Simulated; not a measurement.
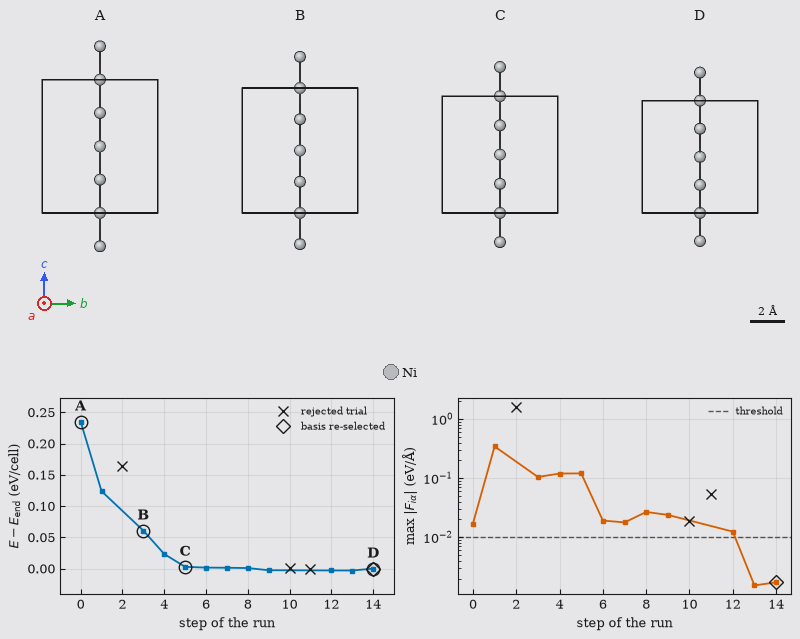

Frames of a relaxation of a wire of composition Ni, marked on the history of the run. A ball-and-stick model of the 2 repeat of the cell, with the vacuum cut short, seen along the a axis.

Case: zigzag chain of atoms.

Level of theory: DFT PBE, scalar-relativistic, plane waves, PAW.

Input file:
```yaml
crystal:
  lattice:
    - [10.0, 0.0, 0.0]
    - [0.0, 9.3, 0.0]
    - [0.0, 0.0, 4.0304594108]
  atoms:
    - { symbol: Ni, position: [0.4496192574, 0.5, 0.0], spin: 1.5 }
    - { symbol: Ni, position: [0.5503807426, 0.5, 0.5], spin: 1.5 }
basis:
  ecutwfc: 420
kpoints:
  mp_grid: { grid: [1, 1, 16] }
hamiltonian:
  xc: pbe
scf:
  occupations: { method: gaussian, width: 0.05 }
output:
  forces: true
  stress: true
  eigenvalues: true
  populations: true
  write_density: true
  write_potential: true
  elf: true
  volumetric_format: npy
magnetization:
  spin_polarized: true
relax:
  adjacent_minimum: "off"
  f_tol: 0.01
  max_steps: 45
  cell: { fix: [a, b, alpha, beta, gamma], stress_tol: 0.03 }
```

Command:
```bash
dft run input.yaml --threads 2 --pin off --max-ram 5120MiB --backend cpu --events-out ev --progress --plain --runs-dir out
```

Describe the path.

The energy falls by 0.235 eV per cell of the calculation in 10 accepted moves (14 points after the start). The largest force component goes from 0.017 to 0.0017 eV/Å. The line search rejected the trial steps at points 2, 10, 11 of the run, counted from 0. The SCF was repeated once at an unchanged geometry on a basis and grid sized afresh for the cell, which shifted the energy by 3.0 meV per cell of the calculation at most. The largest moves relative to the structure's centre, 0.15 Å, are those of Ni1 and Ni2. Along the periodic axis the drawn cell goes c 8.061 → 6.790 Å (−15.8 %). Among the contacts that change: Ni1–Ni2 2.253 → 2.141 Å. Among the angles between lasting bonds that change: Ni2–Ni1–Ni2 126.9° → 104.9°. Energy changes below include the shifts from bases selected anew. From step 0 to 3: Ni atoms move most (0.05 Å), energy −0.174 eV per cell of the calculation. From step 3 to 5: Ni atoms move most (0.04 Å), energy −58.0 meV per cell of the calculation. From step 5 to 14: Ni atoms move most (0.05 Å), energy −2.9 meV per cell of the calculation.

```json
{"step": "0", "E − E(0), meV/atom": "0.00", "largest force component, eV/Å": "0.0170", "note": ""}
{"step": "1", "E − E(0), meV/atom": "-55.66", "largest force component, eV/Å": "0.3442", "note": ""}
{"step": "2", "E − E(0), meV/atom": "-35.15", "largest force component, eV/Å": "1.6191", "note": "rejected"}
{"step": "3", "E − E(0), meV/atom": "-87.19", "largest force component, eV/Å": "0.1046", "note": ""}
{"step": "4", "E − E(0), meV/atom": "-105.90", "largest force component, eV/Å": "0.1197", "note": ""}
{"step": "5", "E − E(0), meV/atom": "-116.19", "largest force component, eV/Å": "0.1202", "note": ""}
{"step": "6", "E − E(0), meV/atom": "-116.77", "largest force component, eV/Å": "0.0192", "note": ""}
{"step": "7", "E − E(0), meV/atom": "-116.90", "largest force component, eV/Å": "0.0178", "note": ""}
{"step": "8", "E − E(0), meV/atom": "-117.13", "largest force component, eV/Å": "0.0267", "note": ""}
{"step": "9", "E − E(0), meV/atom": "-118.90", "largest force component, eV/Å": "0.0239", "note": ""}
{"step": "10", "E − E(0), meV/atom": "-116.77", "largest force component, eV/Å": "0.0188", "note": "rejected"}
{"step": "11", "E − E(0), meV/atom": "-117.96", "largest force component, eV/Å": "0.0548", "note": "rejected"}
{"step": "12", "E − E(0), meV/atom": "-119.07", "largest force component, eV/Å": "0.0124", "note": ""}
{"step": "13", "E − E(0), meV/atom": "-119.10", "largest force component, eV/Å": "0.0015", "note": ""}
{"step": "14", "E − E(0), meV/atom": "-117.61", "largest force component, eV/Å": "0.0017", "note": "same geometry, new basis"}
```

Limits of the set-up: the k-point mesh may be coarse for a cell with partly filled bands.

A run of the PBE cell relaxation behind this (2 atoms in its input) took 37 s on 2 threads of AMD EPYC 9R45 (Zen 5), with a peak memory of 0.7 GiB. The host was shared with other jobs. The program was a development build.
